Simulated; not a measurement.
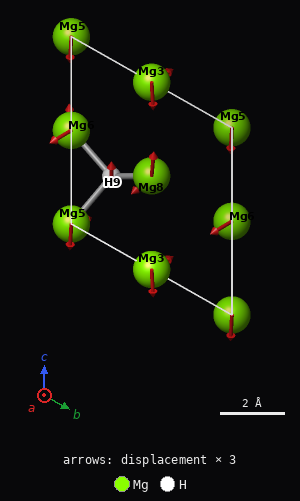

This is a relaxation of crystalline Mg₈H (set up in Imm2) (coarse preliminary run). The starting structure is drawn; red arrows show the displacements (the part carried along by the change of the cell is left out), magnified 3 times.

Style: ball-and-stick. Shown: the cell of the calculation, along the a axis.

Case: 1 H put on empty site 2 of 8 host cells, relaxed.

Computed with an electronic-structure code, DFT PBE, scalar-relativistic, plane waves, PAW. Set-up: plane-wave cutoff 420 eV; k-point mesh 4 × 4 × 4; occupations gaussian; smearing width 0.1 eV; no spin polarisation; cell and atoms relaxed; force threshold 0.0325 eV/Å; at most 70 steps.

Atoms of which element are displaced furthest, and by how much?

Answer. Magnesium: up to 0.35 Å, against 0.20 Å for hydrogen.

What happened in the run?

Answer. The energy falls by 28.2 meV per atom in 6 accepted moves (8 points after the start). The largest force component goes from 0.18 to 0.018 eV/Å. The pressure goes from 0.62 to −0.03 GPa. The line search rejected the trial step at point 4 of the run, counted from 0. The SCF was repeated once at an unchanged geometry on a basis and grid sized afresh for the cell, which shifted the energy by 0.1 meV per atom at most. The largest moves relative to the cell, 0.35 Å, are those of Mg atoms. By element the largest moves are Mg 0.35 Å, H 0.20 Å. The drawn cell changes as follows: a = b = c 6.203 → 6.288 Å (+1.4 %), α 108.7° → 105.8°, β 108.7° → 105.1°, γ 111.0° → 117.9°; the volume changes by +2.5 %. Some distances before and after: H–Mg 2.021 → 2.008 Å, H–Mg 1.976 → 1.983 Å. Among the angles between lasting bonds that change: Mg–H–Mg 126.9° → 104.2°, Mg–H–Mg 125.6° → 113.2°, Mg–H–Mg 101.8° → 109.8°. The space group stays Imm2 (No. 44). The run took 57 s on 2 threads of Arm Neoverse V1 (shared host), peak memory 0.47 GiB.
